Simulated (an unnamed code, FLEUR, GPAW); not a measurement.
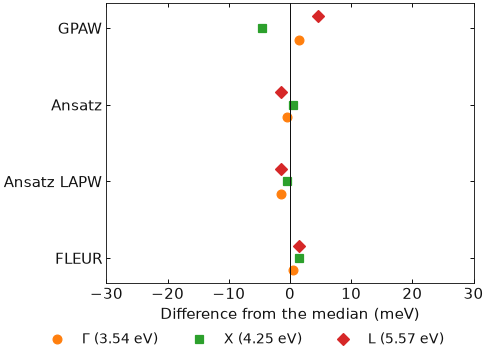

Lowest conduction level at each named k point, counted from the valence-band top at Γ, for rocksalt CsI, space group Fm-3m, 2 atoms in the primitive cell; cubic a = 7.810 Å. Four runs by three programs used LDA (no spin polarisation, no spin-orbit coupling) on the same cell and 6×6×6 k mesh. The plot shows each result less the median of the plane-wave and all-electron runs, which the legend gives.

**What spread should one expect between these programs?**

The plane-wave and all-electron programs (unnamed code, GPAW, unnamed-code LAPW and FLEUR) agree within 7 meV at these points; their potentials differ as well, also in the shells treated as valence.

| program | kind | valence electrons | Γ (eV) | X (eV) | L (eV) |
| --- | --- | --- | --- | --- | --- |
| FLEUR | all-electron | – | 3.541 | 4.255 | 5.567 |
| unnamed-code LAPW | all-electron | – | 3.539 | 4.253 | 5.564 |
| unnamed code | plane waves | 26 | 3.540 | 4.254 | 5.564 |
| GPAW | plane waves | 16 | 3.542 | 4.249 | 5.570 |

Settings. all-electron, Gaussian smearing of 0.05 eV (FLEUR MaX-R8.1 (patched build s14)). all-electron LAPW, Fermi-Dirac smearing of 0.05 eV (unnamed code). Unnamed-code PAW, 420 eV cutoff, Fermi-Dirac smearing of 0.05 eV (unnamed code). PAW data sets generated in the run's folder for this functional, 600 eV cutoff, Fermi-Dirac smearing of 0.05 eV (GPAW).

Spin-orbit coupling is left out, which matters for Cs and I. LDA, GGA and most meta-GGA functionals understate gaps. The usual form of CsI is CsCl-type. The unnamed code: the PAW data sets were made with another functional.

Wall-clock times with 2 atoms in the input: LDA band structure in the unnamed code (2 runs), 4.4 to 9.2 s each on 1 to 2 threads of Arm Neoverse V2. The times give a sense of scale. The hosts were shared with other jobs. The unnamed code was a development build.
